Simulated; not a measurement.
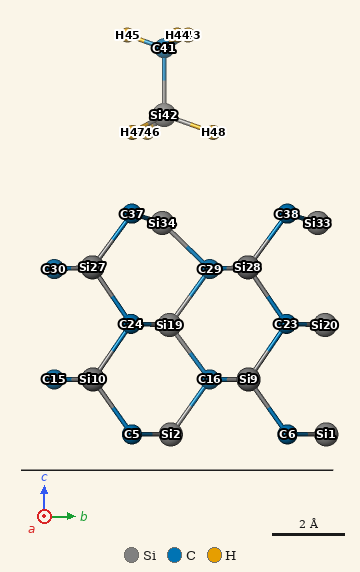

Starting structure of a slab of composition Si7H2C7 (cut from the F-43m phase). Style: ball-and-stick. Shown: the cell of the calculation, outlined in the plane, without the vacuum (origin shifted), along the a axis.

Case: 1 MeSiH3 a cell, upright, over a bridge Si-C site. The slab is the (1 1 0) face of SiC with MeSiH3 on it. 16 atoms are held fixed.

Level of theory: DFT PBE+D3(BJ), scalar-relativistic, plane waves, PAW.

Set-up: plane-wave cutoff 420 eV; k-point mesh 3 × 2 × 1; occupations gaussian; smearing width 0.05 eV; no spin polarisation; dipole correction; atoms relaxed in a fixed cell; force threshold 0.04 eV/Å; at most 100 steps.

```
CELL_PARAMETERS angstrom
6.15000 0.00000 0.00000
0.00000 8.69741 0.00000
0.00000 0.00000 26.87460
ATOMIC_POSITIONS crystal
Si 0.25000 0.75000 0.29768
Si 0.25000 0.25000 0.29768
Si 0.75000 0.75000 0.29768
Si 0.75000 0.25000 0.29768
C 0.50000 0.12500 0.29768
C 0.50000 0.62500 0.29768
C 0.00000 0.12500 0.29768
C 0.00000 0.62500 0.29768
Si 0.50000 0.50000 0.35489
Si 0.50000 0.00000 0.35489
Si 0.00000 0.50000 0.35489
Si 0.00000 0.00000 0.35489
C 0.75000 0.87500 0.35489
C 0.75000 0.37500 0.35489
C 0.25000 0.87500 0.35489
C 0.25000 0.37500 0.35489
Si 0.75000 0.24583 0.41153
Si 0.75000 0.74583 0.41153
Si 0.25000 0.24583 0.41153
Si 0.25000 0.74583 0.41153
C 0.00000 0.62178 0.41272
C 0.00000 0.12178 0.41272
C 0.50000 0.62178 0.41272
C 0.50000 0.12178 0.41272
Si 0.00000 0.99821 0.47156
Si 0.00000 0.49821 0.47156
Si 0.50000 0.99821 0.47156
Si 0.50000 0.49821 0.47156
C 0.25000 0.37546 0.46976
C 0.25000 0.87546 0.46976
C 0.75000 0.37546 0.46976
C 0.75000 0.87546 0.46976
Si 0.25000 0.72278 0.51771
Si 0.25000 0.22278 0.51771
Si 0.75000 0.72278 0.51771
Si 0.75000 0.22278 0.51771
C 0.50000 0.12469 0.52742
C 0.50000 0.62469 0.52742
C 0.00000 0.12469 0.52742
C 0.00000 0.62469 0.52742
C 0.83666 0.22869 0.69953
Si 0.83666 0.22869 0.63008
H 0.70607 0.30573 0.71327
H 0.99634 0.27013 0.71327
H 0.80760 0.11019 0.71327
H 0.62500 0.17373 0.61189
H 0.00980 0.12655 0.61189
H 0.87520 0.38578 0.61189
```

Question: What does the optimiser find from here?

Answer: The atom that moves furthest is H44 (4.88 Å at 65° to the normal (−c side)). Largest moves by element: H 4.88 Å, C 3.97 Å, Si 2.91 Å. The cell stays as it was. Near-neighbour distances that change, for instance: C40–Si42 4.526 → 1.897 Å, Si35–Si42 5.279 → 2.998 Å, Si34–H47 3.048 → 1.493 Å, Si42–H47 1.470 → 2.571 Å. New near contacts form, among them: C40–Si42 (4.53 → 1.90 Å), Si34–H47 (3.05 → 1.49 Å). Near contacts open, among them: Si42–H47 (1.47 → 2.57 Å). Bond angles that change, for instance: Si25–C39–Si34 99.5° → 109.9°, Si19–C29–Si34 98.4° → 107.0°, Si27–C37–Si34 99.5° → 108.1°. Over 60 accepted moves (63 points after the start) the energy falls by 2.694 eV per cell of the calculation. The largest force component left free by the constraints goes from 1.1 to 0.015 eV/Å. The line search rejected the trial steps at points 6, 56 of the run, counted from 0. 1 step only repeated the SCF at the same geometry. The forces were under the threshold at step 7 (counted from 0), but the run went on from there.

Step by step:

```tsv
step	E − E(0), meV/atom	largest force component, eV/Å	note
0	0.00	1.0619	
1	-4.79	0.1751	
2	-6.85	0.1609	
3	-8.22	0.0776	
4	-9.02	0.0652	
5	-9.43	0.0663	
6	-9.41	0.3278	rejected
7	-9.58	0.0305	
8	-9.72	0.0453	
9	-9.94	0.1198	
10	-10.20	0.2234	
13	-12.52	0.1306	
16	-15.21	0.2896	
18	-16.74	0.0846	
21	-18.46	0.0841	
24	-19.91	0.0621	
27	-21.06	0.0896	
30	-21.90	0.0713	
32	-22.29	0.0699	
35	-22.90	0.1316	
38	-24.83	0.2755	
41	-32.28	0.4601	
43	-34.25	0.4595	
46	-37.29	0.4279	
49	-48.30	0.3945	
52	-53.99	0.2397	
55	-55.72	0.2002	
57	-55.87	0.0574	
60	-56.08	0.1058	
63	-56.13	0.0152
```

After the run, drawn alike:

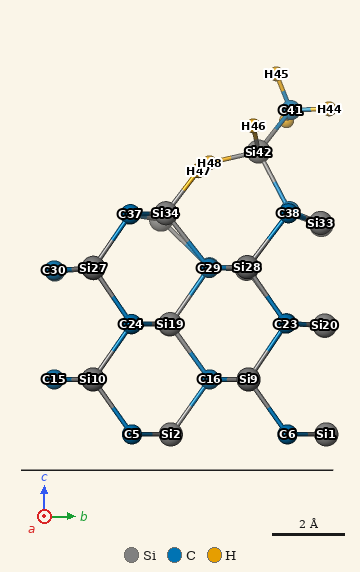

Limits of the set-up: the periodic images lie only 6.1 Å apart, so the values are limited by the cell's size.

Time and hardware: the PBE+D3(BJ) relaxation behind this (48 atoms in its input) took 37 min of wall time on 4 threads of Intel Xeon Platinum 8259CL (Skylake/Cascade Lake), with a peak memory of 3.3 GiB. Launch command: `dft run input.yaml --threads 4 --pin off --max-ram 10240MiB --backend cpu --events-out ev --progress --plain --runs-dir out`. The host was shared, and the program was a development build.
